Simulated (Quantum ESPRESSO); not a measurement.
## Energy of TaP along an even scaling of the cell

System: TaP (I4₁md, 4 atoms in the cell).
Method: Kohn-Sham DFT of a periodic cell, LDA, GBRV 1.5 LDA, no spin polarisation (Quantum ESPRESSO 7.5).

The 7 runs differ only in the geometry, by an even scaling of the cell at fixed fractional positions. The structure derives from a Materials Project entry.

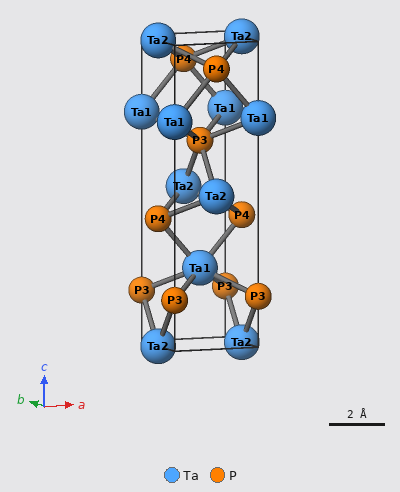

Figure 1. The structure of run 4 (ball-and-stick view of the cell 2 times as large as that of the calculation, set on its symmetry axes, seen slightly off an axis; atoms are numbered from 1 in the order of the input).

## Input of run 4
```
&CONTROL
  calculation = 'scf'
  prefix = 'pwscf'
  outdir = './tmp'
  pseudo_dir = './pseudo'
  tstress = .true.
  disk_io = 'nowf'
/
&SYSTEM
  ibrav = 0
  nat = 4
  ntyp = 2
  ecutwfc = 56
  ecutrho = 448
  nbnd = 26
  occupations = 'smearing'
  smearing = 'fd'
  degauss = 0.00367493
/
&ELECTRONS
  conv_thr = 8d-10
  electron_maxstep = 120
  mixing_beta = 0.5
/
ATOMIC_SPECIES
Ta   180.9479 ta_lda_v1.uspp.F.UPF
P     30.9738 p_lda_v1.5.uspp.F.UPF
CELL_PARAMETERS angstrom
  -1.6624996000    1.6624996000    5.7006965200
   1.6624996000   -1.6624996000    5.7006965200
   1.6624996000    1.6624996000   -5.7006965200
ATOMIC_POSITIONS crystal
Ta     0.7495844200    0.7495844200    0.0000000000
Ta     0.4995844200    0.9995844200    0.5000000000
P      0.1664175700    0.1664175700    0.0000000000
P      0.9164175700    0.4164175700    0.5000000000
K_POINTS automatic
9 9 9 0 0 0
```

Command:
```bash
OMP_NUM_THREADS=1 mpirun -n 2 pw.x -nk 2 -in pw.in > pw.out
```

Lattice vectors (Å) and fractional positions of run 4:
```
  -1.662500    1.662500    5.700697
   1.662500   -1.662500    5.700697
   1.662500    1.662500   -5.700697
Ta  0.749584  0.749584  0.000000
Ta  0.499584  0.999584  0.500000
P   0.166418  0.166418  0.000000
P   0.916418  0.416418  0.500000
```

Run 3 differs from it as follows:
```diff
-  -1.6624996000    1.6624996000    5.7006965200
-   1.6624996000   -1.6624996000    5.7006965200
-   1.6624996000    1.6624996000   -5.7006965200
+  -1.6513415484    1.6513415484    5.6624356590
+   1.6513415484   -1.6513415484    5.6624356590
+   1.6513415484    1.6513415484   -5.6624356590
```

## Results, with one run withheld

```tsv
run	volume per atom (Å³)	free energy per atom, from the lowest run given (meV)	pressure (GPa)
1	14.811	7.04	6.16
2	15.126	0.00	1.01
3	15.441	?	?
4	15.756	13.72	−7.75
5	16.071	32.61	−11.47
6	16.386	58.42	−14.80
7	16.702	90.43	−17.78
```

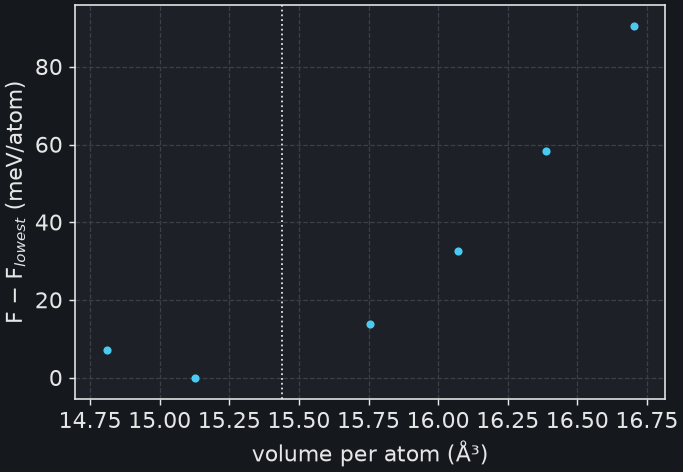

Figure 2. Free energy per atom of the runs given; the dotted line marks run 3.

Fit the runs given and predict run 3.

A cubic polynomial in V^(−2/3) (the Birch–Murnaghan form), fitted to the 6 runs given, misses them by at most 0.03 meV per atom. With x = V^(−2/3) − 0.15892 Å⁻², it reads F = 15.142 − 7505.9 x + 9.1103e+05 x² + 1.1383e+06 x³ (meV per atom). At run 3 it gives 2.55 meV per atom, and the run itself gives 2.56. The slope of the fit gives a pressure −dF/dV of −3.58 GPa there, and the run prints −3.61 GPa. The fit has its minimum at 15.194 Å³ per atom, where V d²F/dV² gives 230 GPa. Cell shape and fractional positions are held, so this is the stiffness under even scaling; the relaxed bulk modulus wasn't computed.

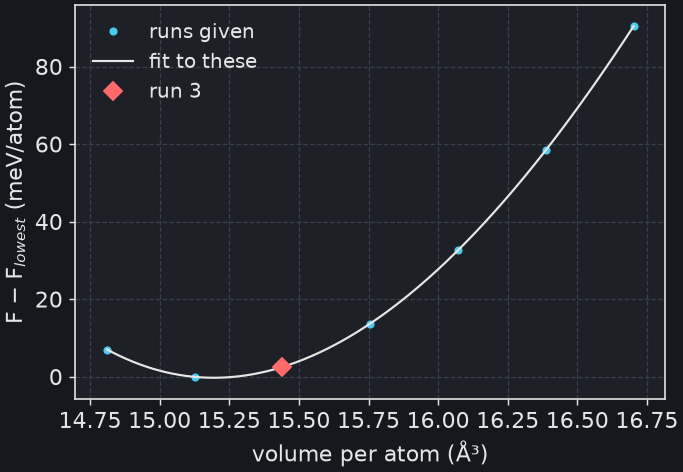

Figure 3. The fit and the withheld run.

## Some lines of the output (run 3)
```
[...]
     number of k points=    75  Fermi-Dirac smearing, width (Ry)=  0.0037
     total energy              =    -315.24391567 Ry
     total energy              =    -315.26940151 Ry
     total energy              =    -315.27212213 Ry
     total energy              =    -315.27219153 Ry
     total energy              =    -315.27225633 Ry
     total energy              =    -315.27225757 Ry
     total energy              =    -315.27225766 Ry
     total energy              =    -315.27225769 Ry
     the Fermi energy is    16.0397 ev
!    total energy              =    -315.27225769 Ry
     The total energy is F=E-TS. E is the sum of the following terms:
     Computing stress (Cartesian axis) and pressure
          total   stress  (Ry/bohr**3)                   (kbar)     P=      -36.10
```

Notes on the run: negative rho. Spin–orbit coupling is left out, which matters for Ta.

Time and hardware: 7 timed runs behind this (LDA single point; inputs of 4 atoms) took 78 to 85 s of wall time each (median 79 s), on 2 MPI ranks of Intel Xeon 6975P-C (Granite Rapids). The hosts were shared, so the times are rough.
